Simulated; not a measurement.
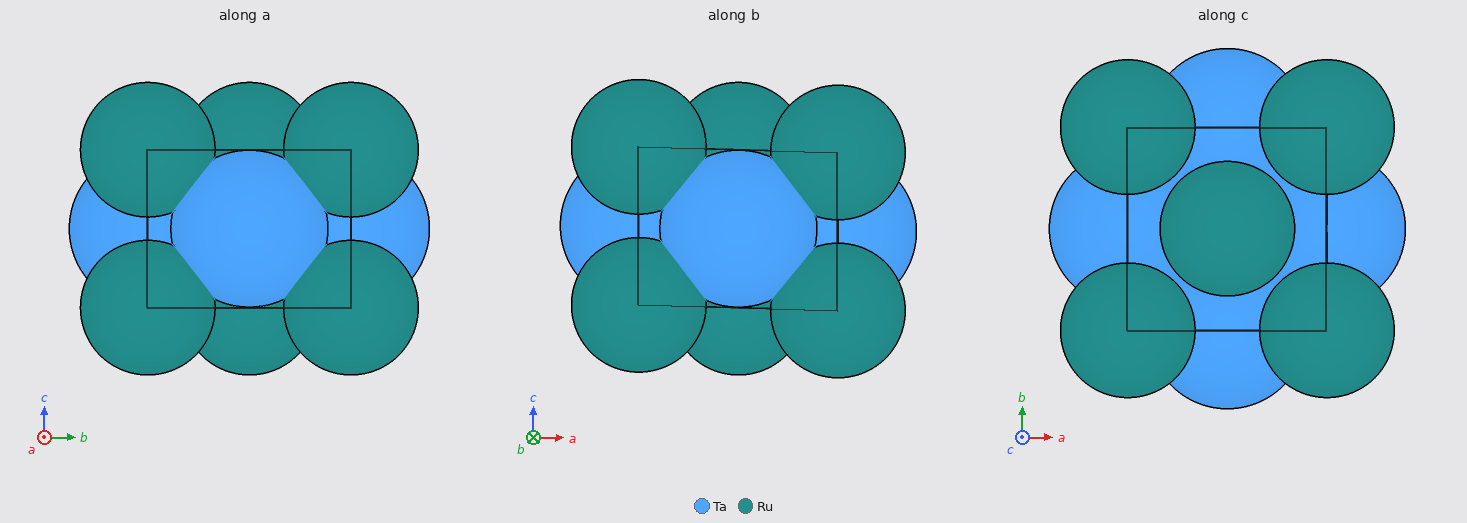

Space-filling representation of a periodic structure, projected along the a axis, along the b axis and along the c axis. The parallelepiped is the conventional unit cell.

The box has a = 4.275 Å, b = 4.361 Å, c = 3.389 Å, α = 90.00°, β = 91.63°, γ = 90.00°.

The composition is TaRu.

Q: Give the crystal system and centring.

A: Base-centred monoclinic.

Q: Give the space group.

A: C2/m (No. 12), with Ta on 2d and Ru on 2a.

Origin of the cell: a structure as deposited in the Crystallography Open Database. The cell was then strained or its atoms displaced on purpose. A calculation with the program used it as input.

At this level of theory the run's own cell isn't at rest (stretched, at -10 GPa), so its distances can differ from those at equilibrium, the more so the softer the solid.

The run behind this (2 atoms in its input) took 2 min of wall time on one thread of Intel Xeon Platinum 8488C (Sapphire Rapids), with a peak memory of 1.7 GiB. The host was shared with other jobs. The program was a development build.
